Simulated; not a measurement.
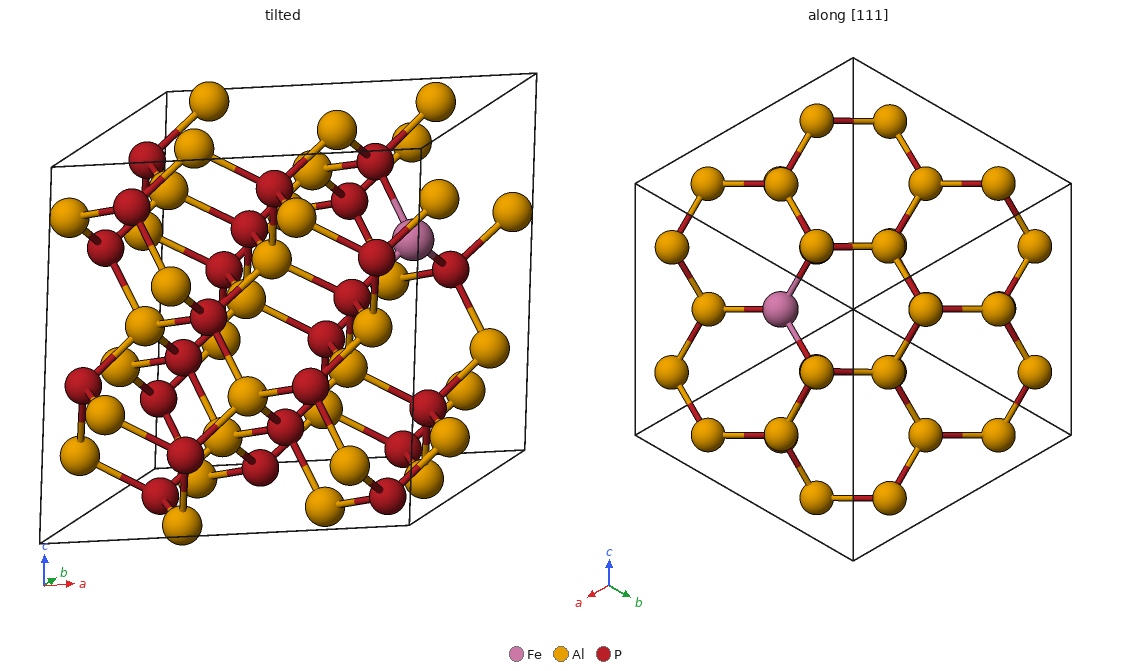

A ball-and-stick rendering, viewed slightly off an axis and along [111]. The parallelepiped is the simulation cell.

- Its composition is Al23FeP24.
- Space group R3 (No. 146), lattice rhombohedral (trigonal R).
- Counting shared atoms by their share gives 23 Al, 1 Fe, 24 P, or 48 atoms.
- Each Fe atom is coordinated by four P in a tetrahedral arrangement. Al is linked to four P in a tetrahedral arrangement.
- By contacts within bonding range, the coordination numbers are P 4.
- The bonds build a three-dimensional framework.

The structure was taken from a structure listed in the Materials Project, repeated into a supercell with a point defect put in. The atoms were relaxed in a fixed cell with DFT PBE, scalar-relativistic, plane waves, PAW.

Time and hardware: a run of the PBE relaxation behind this (48 atoms in its input) took 4.3 min of wall time on 4 threads of Arm Neoverse N1, with a peak memory of 3.1 GiB. The host was shared, and the program was a development build.
